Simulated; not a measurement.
## What a change does: single-point calculation on NiSi

System: NiSi (4 atoms in the cell).
Method of the first run: DFT PBE, scalar-relativistic, plane waves, PAW, no spin polarisation.

The structure derives from an entry of the Crystallography Open Database. Text and figures count atoms from 1; the logs count them from 0 in places.

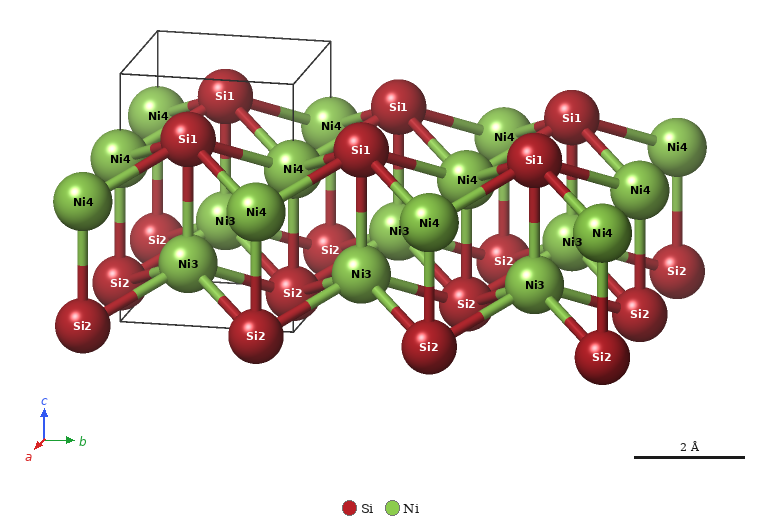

**Figure 1.** The input geometry (ball-and-stick view of the cell of the calculation, repeated 2 × 3 × 1, seen slightly off an axis; atoms are numbered from 1 in the order of the input). An atom can appear more than once, as a periodic image. Near neighbours in the periodic cell (some may lie outside the picture): Si has 6 Ni at 2.35 to 2.40 Å; Ni has 6 Si at 2.35 to 2.40 Å.

The input, the first run:
```yaml
crystal:
  lattice:
    - [3.0552835563, 0.0, 0.0]
    - [0.0, 3.2583147307, 0.0]
    - [0.0, 0.0, 4.7093899629]
  atoms:
    - { symbol: Si, position: [0.5, 0.5, 0.843182725] }
    - { symbol: Si, position: [0.0, 0.0, 0.156817275] }
    - { symbol: Ni, position: [0.5, 0.5, 0.34230598] }
    - { symbol: Ni, position: [0.0, 0.0, 0.65769402] }
basis:
  ecutwfc: 420
kpoints:
  mp_grid: { grid: [11, 11, 8] }
hamiltonian:
  xc: pbe
scf:
  occupations: { method: gaussian, width: 0.1 }
output:
  forces: true
  stress: true
  eigenvalues: true
```

Command:
```bash
dft run input.yaml --threads 2 --pin off --max-ram 5120MiB --backend cpu --events-out ev --progress --plain --runs-dir out
```

Hardware: 2 threads of Intel Xeon @ 2.60GHz (Ice Lake), 24 GiB of memory available, shared host.

Output, shortened to warnings, some set-up lines, iterations and results (the first run):
```
Basis set: ecut = 420 eV, 919 PW (Γ), exchange–correlation on 48×48×64 points (8 copies of the dense FFT grid, shifted against one another)
Symmetry: 8 space group operations
k-points: 180 of 968
Initial density: superposition of atomic densities (neutral atoms: chi_scale 0, normalization atom), corrected by the library's trained network
[...]
SCF iter   1: F=—  HF=-12952.877788 eV  |F-HF|=—  |Δ(HF+E_count)|=         —  Δρ=4.68e-3  dr2=3.78e-3  ethr=1.77e-3  ⟨swp⟩=5.2  Hψ=20379  notcnv=0
SCF iter   2: F=—  HF=-12952.876954 eV  |F-HF|=—  |Δ(HF+E_count)|=   8.35e-4  Δρ=2.35e-3  dr2=1.35e-3  ethr=8.60e-6  ⟨swp⟩=2.0  Hψ=8483  notcnv=0
SCF iter   3: F=—  HF=-12952.876657 eV  |F-HF|=—  |Δ(HF+E_count)|=   2.96e-4  Δρ=6.60e-4  dr2=1.60e-4  ethr=3.06e-6  ⟨swp⟩=2.3  Hψ=6990  notcnv=0
SCF iter   4: F=—  HF=-12952.876636 eV  |F-HF|=—  |Δ(HF+E_count)|=   2.16e-5  Δρ=1.72e-4  dr2=1.75e-5  ethr=3.63e-7  ⟨swp⟩=2.5  Hψ=7907  notcnv=0
SCF iter   5: F=—  HF=-12952.876630 eV  |F-HF|=—  |Δ(HF+E_count)|=   6.20e-6  Δρ=9.05e-5  dr2=3.23e-6  ethr=3.99e-8  ⟨swp⟩=2.0  Hψ=7342  notcnv=0
SCF iter   6: F=—  HF=-12952.876629 eV  |F-HF|=—  |Δ(HF+E_count)|=   3.35e-7  Δρ=1.55e-5  dr2=1.73e-7  ethr=7.34e-9  ⟨swp⟩=1.2  Hψ=4921  notcnv=0
SCF iter   7: F=-12952.876629 eV  HF=-12952.876629 eV  |F-HF|=4.99e-9  |Δ(HF+E_count)|=   2.81e-8  Δρ=4.20e-6  dr2=5.09e-9  ethr=2.27e-10  ⟨swp⟩=6.1  Hψ=19842  notcnv=0
SCF 1 converged in 7 iterations: F = -12952.876629 eV  dr2 = 5.09e-9
SCF converged after 7 iterations
Free energy (F): -12952.876629 eV
Harris-Foulkes:  -12952.876629 eV  (|F-HF|=4.99e-9)
Internal energy: -12952.870236 eV  (E = F + TS)
E sigma→0 (E₀):  -12952.873433 eV
Entropy (-TS):   -0.006393 eV (-1.598 meV/atom)
Fermi energy:    15.558130 eV
--- Per-component energies (eV) ---
  E_band       = -617.654768
  E_kinetic    = 656.296451
  E_local      = -8952.322505  (includes V_loc(G=0)·N_el)
  E_nonlocal   = 1321.410491
  E_hartree    = 3867.783183
  E_xc         = -284.575017
  E_vxc        = -318.491044  (∫ρ·V_xc dr)
  E_paw        = -4287.131675  (= ΣΔE_a)
  E_vpaw       = -1060.121588  (= ΣTr[D̂ρ^β])
  E_aug_tail   = 0.001096  (compensation charges beyond the density's cutoff)
  E_ewald      = -5274.332260
  E_smearing   = -0.006393  (= −TS)
  E_closure    = -0.000000  (closes the sum)
  Σ components = -12952.876629   (vs F -12952.876629, Δ=0.00e0)
--- Forces (eV/Å), atoms counted from 1 ---
  atom   1  Si    -0.00000000    -0.00000000    -0.01585559
  atom   2  Si     0.00000000     0.00000000     0.01585559
  atom   3  Ni    -0.00000000     0.00000000    -0.00005322
  atom   4  Ni     0.00000000    -0.00000000     0.00005322
  max |Σ_I F_I| component: 0.00e0 eV/Å
--- Stress (GPa, compression-positive) ---
       -0.326631       0.000000       0.000000
        0.000000      -0.140223       0.000000
        0.000000       0.000000       0.299650
  P = ⅓ Tr σ = -0.0557 GPa (-0.557 kbar)
```

For the second run the input was changed thus:
```diff
+  xc_grid: 3
-  mp_grid: { grid: [11, 11, 8] }
+  mp_grid: { grid: [11, 10, 8] }
```

How does the second run compare with the first run?

The free energy of the second run is 0.34 meV per atom higher, the joint effect of these numerical settings. The number of SCF iterations is the same.

Output, shortened to warnings, some set-up lines, iterations and results (the second run):
```
Basis set: ecut = 420 eV, 919 PW (Γ), exchange–correlation on 72×72×96 points (27 copies of the dense FFT grid, shifted against one another)
Symmetry: 8 space group operations
k-points: 180 of 880
Initial density: superposition of atomic densities (neutral atoms: chi_scale 0, normalization atom), corrected by the library's trained network
[...]
SCF iter   1: F=—  HF=-12952.876384 eV  |F-HF|=—  |Δ(HF+E_count)|=         —  Δρ=4.67e-3  dr2=3.72e-3  ethr=1.77e-3  ⟨swp⟩=5.2  Hψ=20367  notcnv=0
SCF iter   2: F=—  HF=-12952.875584 eV  |F-HF|=—  |Δ(HF+E_count)|=   8.00e-4  Δρ=2.36e-3  dr2=1.34e-3  ethr=8.46e-6  ⟨swp⟩=2.0  Hψ=8538  notcnv=0
SCF iter   3: F=—  HF=-12952.875287 eV  |F-HF|=—  |Δ(HF+E_count)|=   2.97e-4  Δρ=6.43e-4  dr2=1.49e-4  ethr=3.06e-6  ⟨swp⟩=2.3  Hψ=6918  notcnv=0
SCF iter   4: F=—  HF=-12952.875267 eV  |F-HF|=—  |Δ(HF+E_count)|=   2.05e-5  Δρ=1.71e-4  dr2=1.68e-5  ethr=3.38e-7  ⟨swp⟩=2.4  Hψ=7666  notcnv=0
SCF iter   5: F=—  HF=-12952.875262 eV  |F-HF|=—  |Δ(HF+E_count)|=   4.19e-6  Δρ=9.73e-5  dr2=3.64e-6  ethr=3.83e-8  ⟨swp⟩=2.0  Hψ=7410  notcnv=0
SCF iter   6: F=—  HF=-12952.875262 eV  |F-HF|=—  |Δ(HF+E_count)|=   3.84e-7  Δρ=1.75e-5  dr2=2.02e-7  ethr=8.28e-9  ⟨swp⟩=1.1  Hψ=4827  notcnv=0
SCF iter   7: F=-12952.875262 eV  HF=-12952.875262 eV  |F-HF|=4.34e-9  |Δ(HF+E_count)|=   3.35e-8  Δρ=3.92e-6  dr2=4.62e-9  ethr=2.27e-10  ⟨swp⟩=6.3  Hψ=20075  notcnv=0
SCF 1 converged in 7 iterations: F = -12952.875262 eV  dr2 = 4.62e-9
SCF converged after 7 iterations
Free energy (F): -12952.875262 eV
Harris-Foulkes:  -12952.875262 eV  (|F-HF|=4.34e-9)
Internal energy: -12952.868868 eV  (E = F + TS)
E sigma→0 (E₀):  -12952.872065 eV
Entropy (-TS):   -0.006394 eV (-1.599 meV/atom)
Fermi energy:    15.544737 eV
--- Per-component energies (eV) ---
  E_band       = -617.705446
  E_kinetic    = 656.288978
  E_local      = -8952.236274  (includes V_loc(G=0)·N_el)
  E_nonlocal   = 1321.381094
  E_hartree    = 3867.713056
  E_xc         = -284.576746
  E_vxc        = -318.493421  (∫ρ·V_xc dr)
  E_paw        = -4287.107811  (= ΣΔE_a)
  E_vpaw       = -1060.077749  (= ΣTr[D̂ρ^β])
  E_aug_tail   = 0.001096  (compensation charges beyond the density's cutoff)
  E_ewald      = -5274.332260
  E_smearing   = -0.006394  (= −TS)
  E_closure    = 0.000000  (closes the sum)
  Σ components = -12952.875262   (vs F -12952.875262, Δ=0.00e0)
--- Forces (eV/Å), atoms counted from 1 ---
  atom   1  Si    -0.00000000    -0.00000000    -0.01609679
  atom   2  Si     0.00000000     0.00000000     0.01609679
  atom   3  Ni    -0.00000000     0.00000000     0.00269993
  atom   4  Ni     0.00000000    -0.00000000    -0.00269993
  max |Σ_I F_I| component: 0.00e0 eV/Å
--- Stress (GPa, compression-positive) ---
       -0.361619       0.000000       0.000000
        0.000000      -0.093028       0.000000
        0.000000       0.000000       0.274584
  P = ⅓ Tr σ = -0.0600 GPa (-0.600 kbar)
```

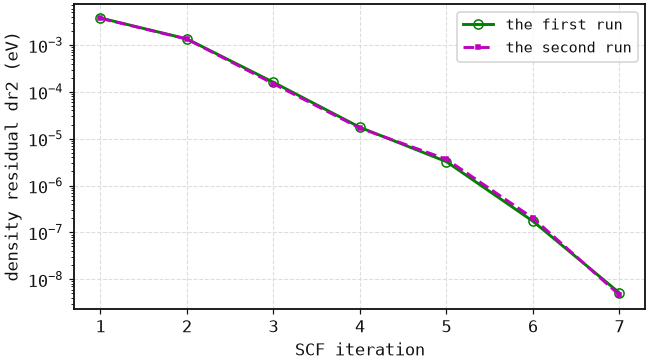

**Figure 2.** Convergence of the two runs: density residual dr2 against the SCF iteration. The first run takes 7 iterations in all, and the second run takes 7.

The two runs side by side:

| quantity | the first run | the second run |
| --- | --- | --- |
| outcome | converged | converged |
| free energy per atom (eV) | −3238.2192 | −3238.2188 |
| energy per atom, smearing taken to zero (eV) | −3238.2184 | −3238.2180 |
| gap on the mesh (eV) | 0.00 | 0.00 |
| pressure (GPa) | −0.06 | −0.06 |
| largest force (eV/Å) | 0.016 | 0.016 |
| SCF iterations | 7 | 7 |
| irreducible k-points | 180 | 180 |
| plane waves at Γ | 919 | 919 |
| wall time (shared host) | 4.8 s | 4.8 s |

For both runs: The run has no spin polarisation, so a magnetic state may lie lower. For the second run: These settings are looser than, or depart from, a standard set-up, so the numbers are not reference values for this system.
